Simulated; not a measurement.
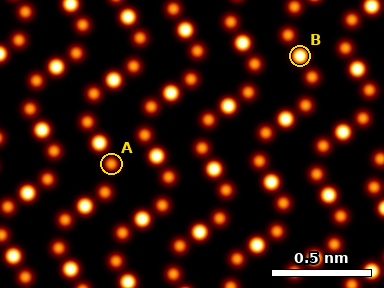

Z-contrast image of CrCl2 (Pnnm, No. 58) along [101]. Simulation: incoherent imaging, intensity Z^1.7 per atom, probe width 0.64 Å, thin sample. Structure used: the geometry given to an electronic-structure calculation, possibly off equilibrium.

```yaml
crystal:
  lattice:
    - [5.97400, 0.00000, 0.00000]
    - [0.00000, 6.62400, 0.00000]
    - [0.00000, 0.00000, 3.48800]
  atoms:
    - { symbol: Cr, position: [0.00000, 0.00000, 0.00000] }
    - { symbol: Cr, position: [0.50000, 0.50000, 0.50000] }
    - { symbol: Cl, position: [0.27800, 0.36200, 0.00000] }
    - { symbol: Cl, position: [0.72200, 0.63800, 0.00000] }
    - { symbol: Cl, position: [0.77800, 0.13800, 0.50000] }
    - { symbol: Cl, position: [0.22200, 0.86200, 0.50000] }
```

> Name the elements in each circled column.

A: Cl (1 Cl per 6.92 Å along the beam; about 55 % of the brightest peak). B: Cr (1 Cr per 6.92 Å along the beam; the brightest kind). Brightness is counted from the darkest point of the image.

Run time: the calculation behind this (6 atoms in its input) took 13 s of wall time on 2 threads (processor not recorded). The program was a development build.
